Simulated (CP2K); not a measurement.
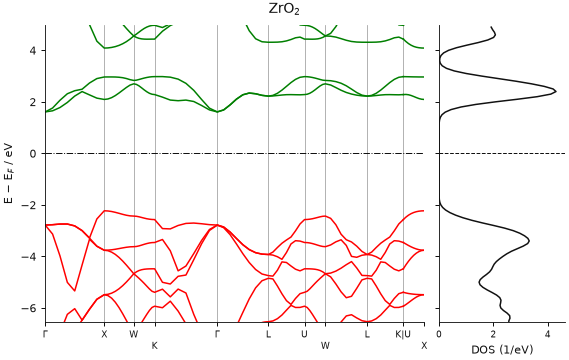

Band structure and density of states. Energies are counted from the Fermi level. The DOS curve is built from the levels of the k mesh with Gaussians 0.55 eV wide, which also blur the band edges; ripples of that width can come from the mesh.

Which Bravais lattice do the labels of the path belong to?

Answer. A face-centred cubic lattice: the path Γ–X–W–K–Γ–L–U–W–L–K|U–X runs through the special points of its Brillouin zone.

Structure: fluorite-type ZrO2, space group Fm-3m (No. 225), 3 atoms in the primitive cell; cubic a = 5.090 Å.

CP2K; r2SCAN, GTH_POTENTIALS Zr GTH-PBE-q12, O GTH-PBE-q6; DZVP-MOLOPT-SR-GTH basis, no spin polarisation, no spin-orbit coupling, 9×9×9 k mesh.

What does the band structure say about the gap?

Answer. The material is gapped. The gap along this path is 3.84 eV and indirect, from the valence-band top at X to the conduction-band bottom at Γ; the smallest direct gap is 4.32 eV, at X.

Where is the tallest peak of the filled states in the window?

Answer. Within the window shown, the tallest peak of the filled states lies 1.2 eV under the valence-band top, at about 3.3 states per eV and cell.

The potentials were made for another functional. The basis of atomic orbitals isn't converged, which shifts gaps and empty levels. LDA, GGA and most meta-GGA functionals understate gaps. The usual form of ZrO2 is monoclinic (baddeleyite).

The r2SCAN band structure behind this (3 atoms in its input) needed 3.7 min on one thread of Arm Neoverse V2. Launch command: `OMP_NUM_THREADS=1 cp2k.psmp -i zro2_bands.inp -o zro2_bands.out`. The host was shared with other jobs, which can slow a run.
